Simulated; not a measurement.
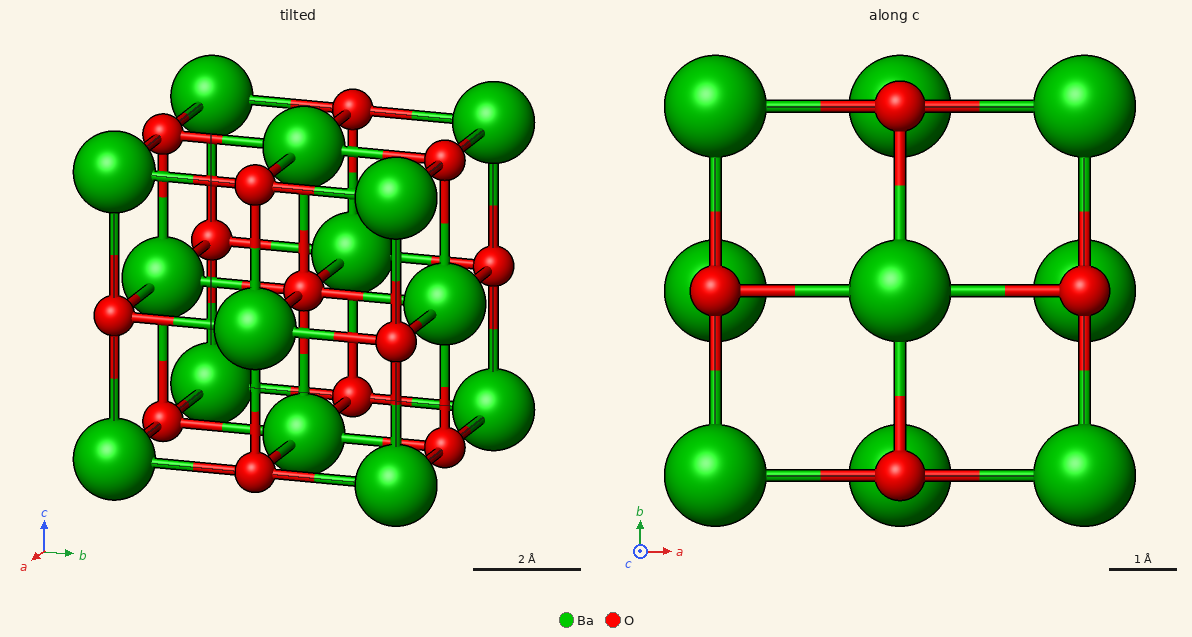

Structure drawing (ball-and-stick), viewed slightly off an axis and along the c axis. Atoms at the boundary of the conventional unit cell (the box) are drawn once for each face, edge or corner they touch. Cell: a = 5.57 Å, b = 5.57 Å, c = 5.57 Å, α = 90.00°, β = 90.00°, γ = 90.00°.

The cell started as a structure as deposited in the Crystallography Open Database. Earlier steps of the study may have refined or changed the cell and positions. It was the input of a calculation with the program.

### Summary of the structure:

The formula is BaO. Space group: Fm-3m (No. 225). Lattice: face-centred cubic. The prototype is rock salt (NaCl type). The cell has 8 atoms, namely 4 Ba, 4 O. Each Ba has six O in an octahedral arrangement at about 2.8 Å. O is linked to six Ba in an octahedral arrangement at about 2.8 Å. The bonds build a three-dimensional framework.

Electronic-structure method: unnamed code, DFT LDA, scalar-relativistic, plane waves, PAW. Parameters: a cutoff energy of 420 eV, k-points about 0.24 Å⁻¹ apart, Gaussian smearing of 0.02 eV, no spin polarisation.

### What is the band gap, if any?

A semiconductor at this level, with a gap of 1.97 eV, direct.

### Predict the Bader charges.

Ba +1.42 e; O -1.42 e.

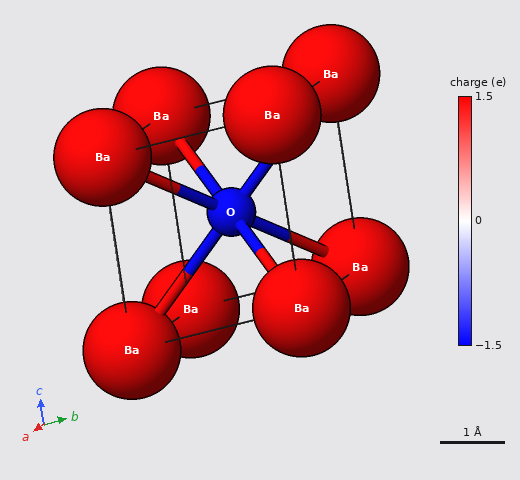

The atoms coloured by those charges. The run's cell of 2 atoms is drawn, so axes and origin can differ from the first picture.

### Are forces and stress small enough to call this relaxed?

No. All forces vanish to within 0.01 eV/Å. The pressure is -5.5 GPa, so the cell would contract.

Run time: the LDA single point behind this (2 atoms in its input) took 7 s of wall time on one thread of Intel Xeon 6975P-C (Granite Rapids), with a peak memory of 0.38 GiB. Launch command: `dft run input.yaml --threads 1 --pin off --max-ram 2560MiB --backend cpu --events-out ev --progress --plain --runs-dir out`. The host was shared, and the program was a development build.
